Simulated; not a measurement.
# Sr8Ti8HO24: single-point calculation (part 4 of 4)

Continued. System: Sr8Ti8HO24 (defect cell, 41 atoms in the cell). Method: DFT PBE, scalar-relativistic, plane waves, PAW, spin-polarised; cutoff 420 eV, 2×2×2 k-mesh, Gaussian smearing of 0.05 eV, collinear spins. The structure derives from an entry of the Crystallography Open Database.

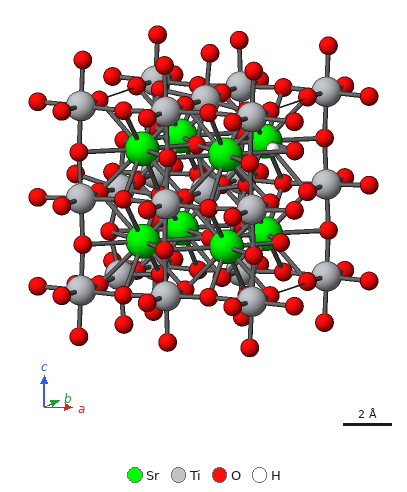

The structure (ball-and-stick view of the cell of the calculation, seen slightly off an axis; bonded neighbours outside the cell are drawn too). An atom can appear more than once, as a periodic image.

Output, continued:
```
--- Löwdin populations: 41 sites ---
  site symbol       q [e]    m [muB]
     0     Sr      8.2662     0.0001
     1     Sr      8.2659     0.0001
     2     Sr      8.2657     0.0001
     3     Sr      8.2617     0.0001
     4     Sr      8.2624     0.0001
     5     Sr      8.2658     0.0001
     6     Sr      8.2656     0.0001
     7     Sr      8.2660     0.0001
     8     Ti     10.8478     0.1611
     9     Ti     10.8254     0.0902
    10     Ti     10.8626     0.1654
    11     Ti     10.8122     0.0926
    12     Ti     10.8626     0.1653
    13     Ti     10.8121     0.0928
    14     Ti     10.8478     0.1612
    15     Ti     10.8257     0.0901
    16      O      6.8724    -0.0107
    17      O      6.8163    -0.0018
    18      O      6.9024    -0.0097
    19      O      6.8942    -0.0059
    20      O      6.8919    -0.0101
    21      O      6.8757    -0.0060
    22      O      6.8923    -0.0105
    23      O      6.7810    -0.0058
    24      O      6.8757    -0.0039
    25      O      6.9001    -0.0089
    26      O      6.8518    -0.0043
    27      O      6.8780    -0.0096
    28      O      6.8711    -0.0075
    29      O      6.8704    -0.0076
    30      O      6.8770    -0.0077
    31      O      6.8775    -0.0077
    32      O      6.9003    -0.0089
    33      O      6.8755    -0.0039
    34      O      6.8782    -0.0096
    35      O      6.8514    -0.0043
    36      O      6.8770    -0.0077
    37      O      6.8776    -0.0077
    38      O      6.8711    -0.0075
    39      O      6.8705    -0.0076
    40      H      0.6917     0.0001
  spilling = 0.007986 (of n_electrons = 321.000000)
--- Bader charges: 41 sites ---
  site symbol  charge [e]  shift [e]    m [muB]
     0     Sr      1.5918     0.0000     0.0024
     1     Sr      1.5794     0.0000     0.0026
     2     Sr      1.5803     0.0000     0.0026
     3     Sr      1.5702     0.0000     0.0024
     4     Sr      1.5707     0.0000     0.0024
     5     Sr      1.5803     0.0000     0.0026
     6     Sr      1.5792     0.0000     0.0026
     7     Sr      1.5922     0.0000     0.0024
     8     Ti      2.1960     0.0039     0.1294
     9     Ti      2.1932     0.0047     0.0736
    10     Ti      2.1875     0.0040     0.1330
    11     Ti      2.2096     0.0037     0.0750
    12     Ti      2.1875     0.0040     0.1329
    13     Ti      2.2096     0.0037     0.0752
    14     Ti      2.1960     0.0039     0.1294
    15     Ti      2.1928     0.0048     0.0735
    16      O     -1.2834     0.0015     0.0015
    17      O     -1.2840     0.0010     0.0022
    18      O     -1.2987     0.0013     0.0024
    19      O     -1.2866     0.0010    -0.0001
    20      O     -1.2950     0.0014     0.0022
    21      O     -1.2707     0.0012    -0.0002
    22      O     -1.2949     0.0013     0.0012
    23      O     -1.2370     0.0026     0.0012
    24      O     -1.2765     0.0012    -0.0001
    25      O     -1.2981     0.0013     0.0015
    26      O     -1.2559     0.0017    -0.0003
    27      O     -1.2875     0.0015     0.0011
    28      O     -1.2814     0.0014     0.0010
    29      O     -1.2809     0.0014     0.0010
    30      O     -1.2863     0.0014     0.0012
    31      O     -1.2866     0.0014     0.0012
    32      O     -1.2981     0.0013     0.0015
    33      O     -1.2763     0.0012    -0.0001
    34      O     -1.2876     0.0015     0.0012
    35      O     -1.2557     0.0017    -0.0003
    36      O     -1.2864     0.0014     0.0012
    37      O     -1.2866     0.0014     0.0012
    38      O     -1.2814     0.0014     0.0010
    39      O     -1.2809     0.0014     0.0010
    40      H      0.5398     0.0012     0.0001
  estimated error of the sums over rays = 4.4e-4 e
```

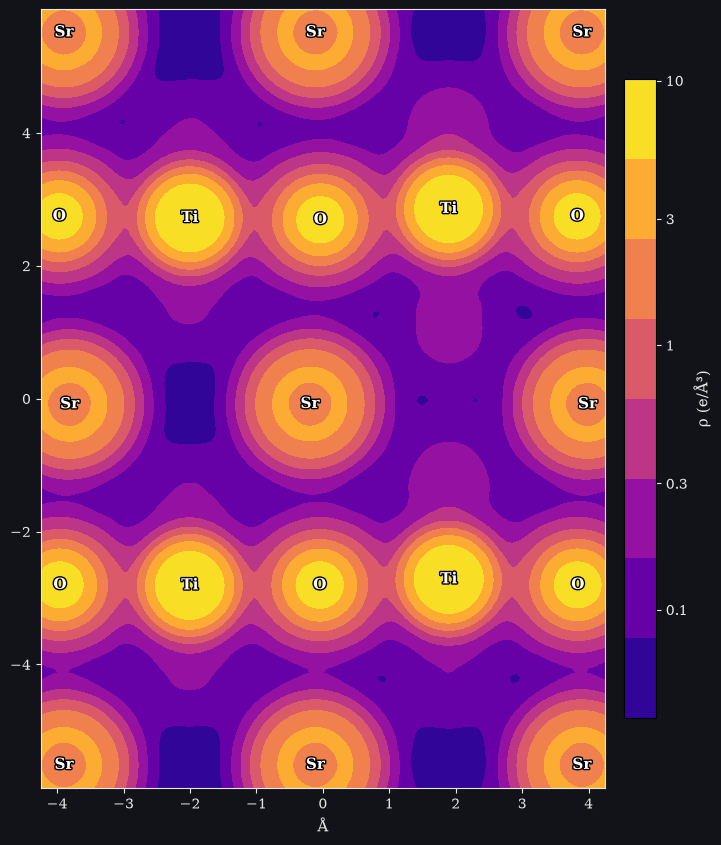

Valence electron density on the (101̄) plane of the calculation cell. Atoms in the plane: Sr, Ti and O. Ti–O (1.96 Å): ρ at the midpoint is about 0.67 e/Å³. Ti–O (1.96 Å): the density is about 0.67 e/Å³ at the midpoint. Away from the nuclei the density in this plane falls to 0.04 e/Å³ at its lowest. The plotted fields are those of the smooth pseudo-waves, so they aren't physical inside the PAW spheres.

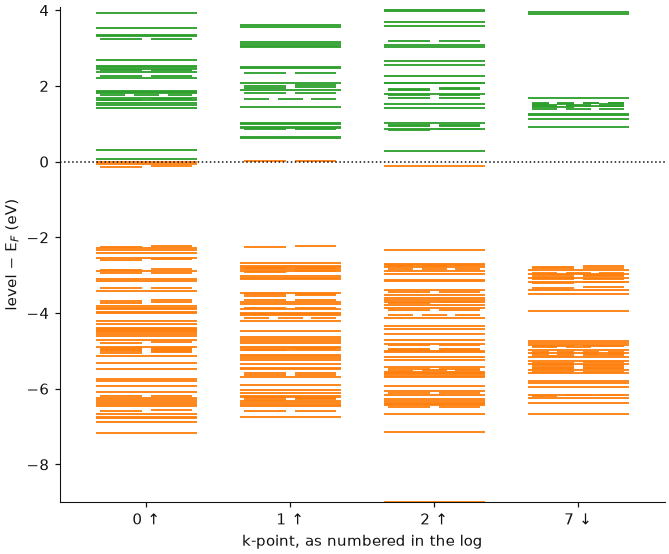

Kohn–Sham levels near the Fermi level (dotted) at the few k-points that the log prints; levels within 0.02 eV of each other stand side by side. The system is metallic on the full mesh.

Cost: the run behind this (41 atoms in its input) took 3.9 min on 4 threads of Arm Neoverse V1, with a peak memory of 2.8 GiB. The command was `dft run input.yaml --threads 4 --pin off --max-ram 10240MiB --backend cpu --events-out ev --progress --plain --runs-dir out`. The host was shared, so the time is rough. The program was a development build.
